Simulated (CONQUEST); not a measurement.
## Single-point calculation, with input and output: HfO₂

HfO₂ (Pca2₁, 12 atoms in the cell), computed with Kohn-Sham DFT of a periodic cell, PBE, PseudoDojo NC PBE, no spin polarisation (CONQUEST 1.3).

The structure derives from a Materials Project entry.

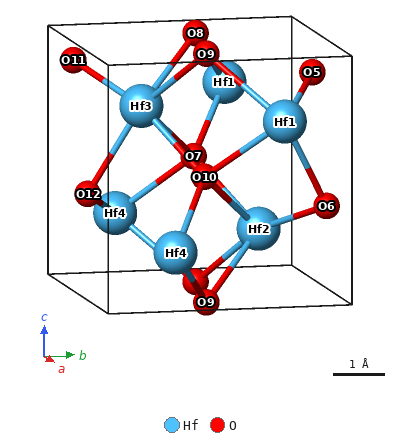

Fig. 1: The structure (ball-and-stick view of the cell of the calculation, set on other vectors, seen slightly off an axis; atoms are numbered from 1 in the order of the input).

Results in brief:

- outcome: converged
- space group (tolerance 0.01 Å): Pca2₁ (29)
- electrons treated: 96
- free energy: −9757.1947 eV
- Fermi energy: −4.202 eV
- gap on the k-point mesh: 4.01 eV
- pressure: 14.65 GPa
- largest force (length of the vector): 0.315 eV/Å
- hardware: 1 thread of Intel Xeon (Granite Rapids), 192 GiB of memory available, shared host
- wall time: 60 s
- peak memory: 1.6 GiB

Remarks:

The settings depart from the standard set-up of this series, which can bear on the numbers. Points of doubt noted for this run: small atomic basis. Spin–orbit coupling is left out, which matters for Hf.

Input:
```
IO.Title HfO2
IO.Coordinates coords.dat
IO.FractionalAtomicCoords T
IO.Iprint 2
IO.Iprint_init 1
General.NumberOfSpecies 2
General.PseudopotentialType hamann
AtomMove.TypeOfRun static
AtomMove.FullStress T
Grid.GridCutoff 150
DM.SolutionMethod diagon
Diag.MPMesh T
Diag.GammaCentred T
Diag.MPMeshX 3
Diag.MPMeshY 3
Diag.MPMeshZ 3
Diag.kT 0.00183747
minE.SCTolerance 1e-6
SC.MaxIters 100
IO.AtomChargeOutput T
%block ChemicalSpeciesLabel
1 178.490 Hf
2 16.000 O
%endblock
```

Run as:
```bash
OMP_NUM_THREADS=1 Conquest
```

The program's output:
```
Simulation cell dimensions:     9.4576 a0 x     9.5104 a0 x     9.8634 a0

      Atomic coordinates (a0)
         Atom         X         Y         Z  Species
            1    6.9279    7.0514    9.5378        1
            2    6.9279    2.2962    5.2572        1
            3    2.5297    7.0514    4.6061        1
            4    2.5297    2.2962    0.3255        1
            5    8.7828    8.3622    6.2349        2
            6    8.7828    3.6070    8.5601        2
            7    5.1060    4.6819    2.3075        2
            8    5.1060    9.4371    2.6242        2
            9    4.3516    9.4371    7.5558        2
           10    4.3516    4.6819    7.2392        2
           11    0.6748    8.3622    1.3032        2
           12    0.6748    3.6070    3.6285        2

         Monkhorst-Pack mesh:   3 x   3 x   3 gamma-centred
        This calculation includes non-local pseudopotentials,
         with a maximum core radius of      8.28664387

    Job title: HfO2
    Job to be run: static calculation

    Ground state search:
      Support functions represented with PAO basis
      1:1 PAO to SF mapping
      Non-spin-polarised electrons
      Solving for the K matrix using diagonalisation
      Using Fermi-Dirac smearing

    Integration grid size:     60 x   60 x   60

    Integration grid spacing:  0.158 a0 x 0.159 a0 x 0.164 a0

    Number of species:  2
    --------------------------------------------------------
    |   #  mass (au)  Charge (e)  SF Rad (a0)  NSF  Label  |
    --------------------------------------------------------
    |   1    178.490      12.000        8.548   13  Hf     |
    |   2     16.000       6.000        5.096    9  O      |
    --------------------------------------------------------
          SCF tolerance:                 0.00000100
          SCF iterations:               100

    The functional used will be GGA PBE96

           radial cut-off to be used is taken to be max PAO cut-off radius for this species:    8.286644

           greatest ang. mom. for making density from PAOs:  2

           radial cut-off to be used is taken to be max PAO cut-off radius for this species:    4.914330

           greatest ang. mom. for making density from PAOs:  2
    Minimum blocs/proc is     3375. Maximum blocs/proc is     3375
    set_atom_dens: In set_atomic_density, electrons :      96.000000000000
 matrix_size & matrix_size_padH =          124         124

    Screened ion int: energy:    -253.126046965005 Ha

    new_SC_potl: Starting.  Tolerance:  0.10000E-05

    PulayMixSC: Starting Pulay mixing, A_up =  0.500 A_dn =  0.500
    PulayMixSC: Spin non-polarised calculation.
          Harris-Foulkes Energy            :      -359.163370429253575 Ha
          (TS=0 as O(N) or entropic contribution is negligible)
          DFT Total Energy                 :      -357.609390829692302 Ha
          Total number of electrons        :        95.999999999998337
    PulayMixSC: Pulay iteration     1 residual:              0.62950E-02
          Harris-Foulkes Energy            :      -358.666283062777609 Ha
          (TS=0 as O(N) or entropic contribution is negligible)
          DFT Total Energy                 :      -358.336859448264761 Ha
          Total number of electrons        :        96.000004161579668
    PulayMixSC: Pulay iteration     2 residual:              0.32940E-02
          Harris-Foulkes Energy            :      -358.571847007358656 Ha
          (TS=0 as O(N) or entropic contribution is negligible)
          DFT Total Energy                 :      -358.567118082350362 Ha
          Total number of electrons        :        96.000002289025943
    PulayMixSC: Pulay iteration     3 residual:              0.54315E-03
          Harris-Foulkes Energy            :      -358.573712622949699 Ha
          (TS=0 as O(N) or entropic contribution is negligible)
          DFT Total Energy                 :      -358.561157631576179 Ha
          Total number of electrons        :        96.000001874631380
    PulayMixSC: Pulay iteration     4 residual:              0.55427E-03
          Harris-Foulkes Energy            :      -358.571086935065352 Ha
          (TS=0 as O(N) or entropic contribution is negligible)
          DFT Total Energy                 :      -358.568573476559266 Ha
          Total number of electrons        :        96.000001762065253
    PulayMixSC: Pulay iteration     5 residual:              0.24897E-03
          Harris-Foulkes Energy            :      -358.570291848815486 Ha
          (TS=0 as O(N) or entropic contribution is negligible)
          DFT Total Energy                 :      -358.570289843070213 Ha
          Total number of electrons        :        96.000001703871646
    PulayMixSC: Pulay iteration     6 residual:              0.72840E-05
          Harris-Foulkes Energy            :      -358.570291196866435 Ha
          (TS=0 as O(N) or entropic contribution is negligible)
          DFT Total Energy                 :      -358.570289997291638 Ha
          Total number of electrons        :        96.000001718109118
    PulayMixSC: Pulay iteration     7 residual:              0.55827E-05
          Harris-Foulkes Energy            :      -358.570290821336471 Ha
          (TS=0 as O(N) or entropic contribution is negligible)
          DFT Total Energy                 :      -358.570290821177309 Ha
          Total number of electrons        :        96.000001720042505
    PulayMixSC: Pulay iteration     8 residual:              0.23640E-06
    PulayMixSC: Reached SCF tolerance of  0.23640E-06 after      8 iterations
      | Number of electrons      =        96.000002
      |* band energy as 2Tr[K.H] =       -85.922826465286050 Ha
      |  screened ion-ion energy =      -253.126046965005344 Ha
      |  Ha correction           =        -3.124958056476606 Ha
      |  XC correction           =       -16.396465488771572 Ha
      |* Harris-Foulkes energy   =      -358.570290821336471 Ha
      |* DFT total energy        =      -358.570290821177309 Ha
      |  estimated accuracy      =        -0.000000000159162 Ha

    force: Forces on atoms (Ha/a0)
    force:  Atom   X              Y              Z
    force:     1   0.0015203519   0.0059235183   0.0002215878
    force:     2   0.0015203519   0.0059235183  -0.0002215878
    force:     3  -0.0015203519   0.0059235183   0.0002215878
    force:     4  -0.0015203519   0.0059235183  -0.0002215878
    force:     5  -0.0008908791  -0.0015532946  -0.0019000449
    force:     6  -0.0008908791  -0.0015532946   0.0019000449
    force:     7   0.0034063666  -0.0040084070   0.0012332133
    force:     8   0.0034063666  -0.0040084070  -0.0012332133
    force:     9  -0.0034063666  -0.0040084070  -0.0012332133
    force:    10  -0.0034063666  -0.0040084070   0.0012332133
    force:    11   0.0008908791  -0.0015532946  -0.0019000449
    force:    12   0.0008908791  -0.0015532946   0.0019000449

    force: Maximum force :        0.00592352(Ha/a0) on atom         3 in y direction
    force: Force Residual:        0.00494829 Ha/a0
    force: Total stress:        -14.38485889     0.00000000     0.00000000 GPa
                             0.00000000   -14.56469633     0.00000000
                             0.00000000    -0.00000000   -15.01119490
    force: Average pressure:     14.65358337 GPa

    force: Finished force
    get_E_and_F: Change in energy during last step of electronic optimisation:  0.37553E-06

    BIBLIOGRAPHY: Please consider citing the following references in the conquest.bib file

    CONQUEST:         Bowler2002pt, Miyazaki2004, Nakata2020
    Basis:            Bowler2019
    DM:               Bowler:2006xr
    Pseudopotentials: Hamann2013, Bowler2019
    XC functional:    Perdew1996
```
